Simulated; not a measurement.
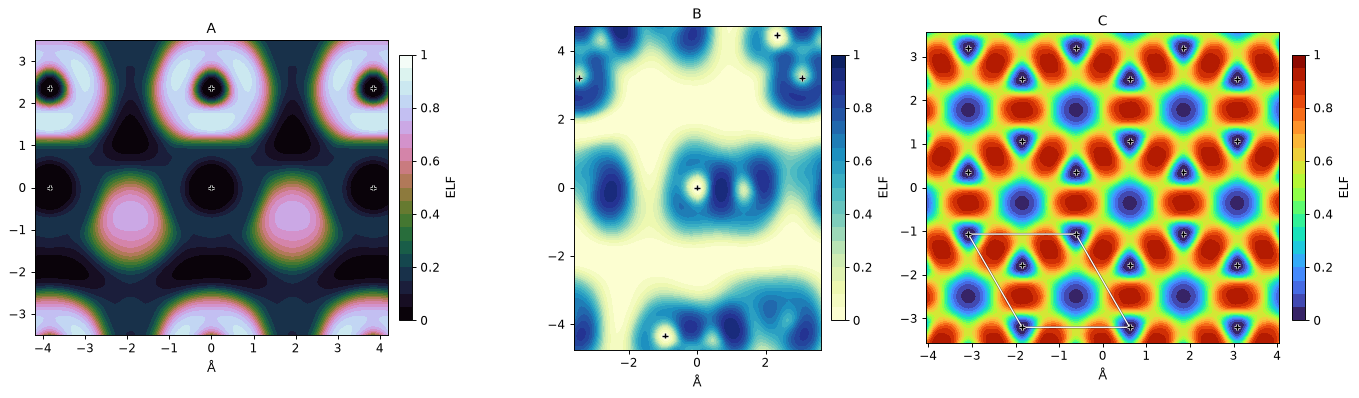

The electron localisation function of 3 systems, each on a plane through atoms (crosses mark nuclei in the plane).

Computed with DFT PBE, scalar-relativistic, plane waves, PAW.

System 1: C$_{28}$O (cell with a defect), the (010) plane of the calculation cell. 

```
CELL_PARAMETERS angstrom
-4.93303 -4.27213 0.00000
1.23326 -6.40820 0.00000
-1.23326 -3.56011 8.57567
ATOMIC_POSITIONS crystal
C 0.79439 0.94173 0.76746
C 0.92956 0.51812 0.77514
C 0.50146 0.80425 0.76877
C 0.65125 0.37980 0.76528
C 0.21697 0.65843 0.77136
C 0.36474 0.24397 0.73749
C 0.07401 0.08690 0.77238
C 0.45741 0.61285 0.76873
C 0.61500 0.19397 0.73749
C 0.16536 0.47625 0.76743
C 0.30989 0.03964 0.76537
C 0.88246 0.32783 0.77235
C 0.02506 0.89470 0.77517
C 0.74017 0.75694 0.77136
C 0.96931 0.11476 0.22851
C 0.11216 0.68595 0.22894
C 0.68356 0.97165 0.22896
C 0.82651 0.54315 0.22857
C 0.39791 0.82878 0.22881
C 0.54108 0.40054 0.22797
C 0.25508 0.25743 0.22880
C 0.63597 0.78116 0.22891
C 0.77909 0.35295 0.22797
C 0.35046 0.63836 0.22852
C 0.49327 0.20994 0.22855
C 0.06448 0.49550 0.22888
C 0.20740 0.06695 0.22877
C 0.92164 0.92408 0.22894
O 0.53881 0.26777 0.59083
```

System 2: C, the (001) plane of the conventional cell. Space group R-3m; a cell that goes back to a database of computed crystals (as listed there, or changed since), not necessarily the ambient phase.

```xyz
12
Lattice="2.4665 0.0000 0.0000 -1.2333 2.1361 0.0000 0.0000 0.0000 25.7270" Properties=species:S:1:pos:R:3 pbc="T T T"
C     1.2333    0.7120    6.4549
C     0.0000    1.4241   15.0305
C     0.0000    0.0000   23.6061
C     0.0000    0.0000    6.4546
C     1.2333    0.7120   15.0305
C     0.0000    1.4241   23.6061
C     1.2333    0.7120    2.1209
C     0.0000    1.4241   10.6965
C     0.0000    0.0000   19.2724
C     0.0000    0.0000    2.1209
C     1.2333    0.7120   10.6965
C     0.0000    1.4241   19.2721
```

System 3: ZnS, the (010) plane of the conventional cell. Space group P6₃mc; a cell that goes back to a database of computed crystals (as listed there, or changed since), not necessarily the ambient phase.

> Match each panel to its system.

Panel A is system 3, ZnS: the plane holds Zn and S. Zn–S (2.36 Å): the ELF peaks at about 0.90 in the valence shell of S, 0.9 Å from its nucleus, and is about 0.55 at the midpoint. Panel B is system 1, C$_{28}$O: the plane holds C and O. C–O (1.46 Å): the ELF peaks at about 0.75 between the atoms (a shared but strongly polarised pair). Panel C is system 2, C: the plane holds C. C–C (1.42 Å): the ELF peaks at about 0.95 between the atoms: localised, covalent bonding.

Wall times: PBE cell relaxation (2 runs, 4 atoms), 35 s to 5.5 min each on one thread of Arm Neoverse V2; PBE relaxation (29 atoms), 3.5 min on 4 threads of Intel Xeon 6975P-C (Granite Rapids). Launch command of the longest: `dft run input.yaml --threads 1 --pin off --max-ram 2560MiB --backend cpu --events-out ev --progress --plain --runs-dir out`. The times give a sense of scale, and aren't a controlled comparison. The hosts were shared, so the times are rough. The program was a development build.
